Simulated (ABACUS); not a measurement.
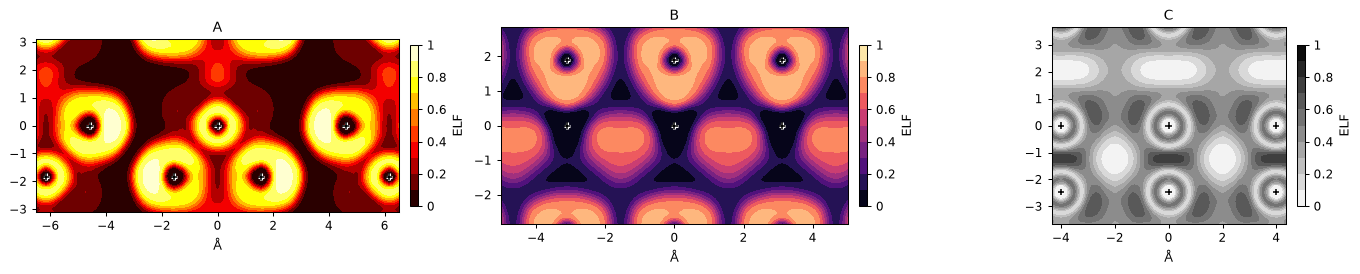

The electron localisation function of 3 systems, each on a plane through atoms (crosses mark nuclei in the plane).

Level of theory: ABACUS, Kohn-Sham DFT of a periodic cell, PBEsol, PseudoDojo NC SR 0.4.1 PBEsol standard.

System 1: Ge, the (100) plane of the conventional cell. Space group P6₃/mmc; a cell that goes back to a database of computed crystals (as listed there, or changed since), not necessarily the ambient phase.

System 2: MoS$_{2}$, the (110) plane of the conventional cell. Space group P6₃/mmc; not relaxed (largest force 0.3 eV/Å); computed pressure about −3 GPa in this cell.

```cif
data_structure
_symmetry_space_group_name_H-M 'P 1'
_symmetry_Int_Tables_number 1
_cell_length_a 3.1690
_cell_length_b 3.1690
_cell_length_c 12.3240
_cell_angle_alpha 90.000
_cell_angle_beta 90.000
_cell_angle_gamma 120.000
_cell_volume 107.18
loop_
_atom_site_label
_atom_site_type_symbol
_atom_site_fract_x
_atom_site_fract_y
_atom_site_fract_z
_atom_site_occupancy
Mo1 Mo 0.66667 0.33333 0.75000 1
Mo2 Mo 0.33333 0.66667 0.25000 1
S1 S 0.66667 0.33333 0.37700 1
S2 S 0.33333 0.66667 0.87700 1
S3 S 0.66667 0.33333 0.12300 1
S4 S 0.33333 0.66667 0.62300 1
```

System 3: AlN, the (100) plane of the conventional cell. Space group P6₃mc.

Question: Match each panel to its system.

Answer: Panel A is system 2, MoS$_{2}$: the plane holds Mo and S. Mo–S (2.41 Å): the ELF peaks at about 0.85 in the valence shell of S, 0.8 Å from its nucleus, and is about 0.45 at the midpoint. Panel B is system 3, AlN: the plane holds Al and N. Al–N (1.89 Å): the ELF peaks at about 0.90 between the atoms: a shared but strongly polarised pair. Panel C is system 1, Ge: the plane holds Ge. Ge–Ge (2.47 Å): the ELF peaks at about 0.75 between the atoms: localised, covalent bonding.

Cost: 3 timed runs behind this (PBEsol single point; inputs of 4 to 6 atoms) took 11 to 39 s of wall time each, on 4 MPI ranks of AMD EPYC 7R43 (Zen 3) or Intel Xeon 6975P-C (Granite Rapids). Launch command: `OMP_NUM_THREADS=1 mpirun -np 4 abacus > log`. The hosts were shared, so the times are rough.
